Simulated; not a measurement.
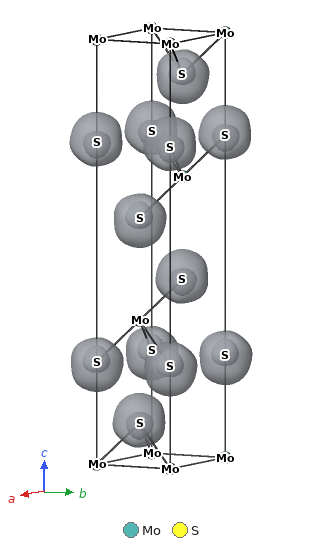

*MoS₂. Isosurface of the electron localisation function at 0.7 (grey), seen at an oblique angle. Core shells and regions of very low density are left out. Sticks mark near contacts.*

Space group R-3m.

Computed with Kohn-Sham DFT of a periodic cell, PBEsol with D3(BJ)-ATM, built-in PAW.

In a PAW calculation such maps are meaningful between the atoms, not at the nuclei.

**What do the ELF domains correspond to?**

The ELF exceeds this value in six regions wrapped around S (the valence shell of each), counted in one cell of 9 atoms. Regions shared between cells count once. Profiles from the grid: Mo–S (2.40 Å): the ELF peaks at about 0.80 in the valence shell of S, 0.8 Å from its nucleus, and is about 0.40 at the midpoint.

**Does the calculation give a band gap?**

It has no gap at the Fermi level in this calculation; for some compounds with open d or f shells that is a failure of the functional, or of the magnetic order tried, and not a property.

Run time: the run behind this (3 atoms in its input) took 45 s on 2 threads of Intel Xeon at 2.5 GHz (Skylake/Cascade Lake), with a peak memory of 0.46 GiB. The host was shared, so the time is rough. The program was a development build.
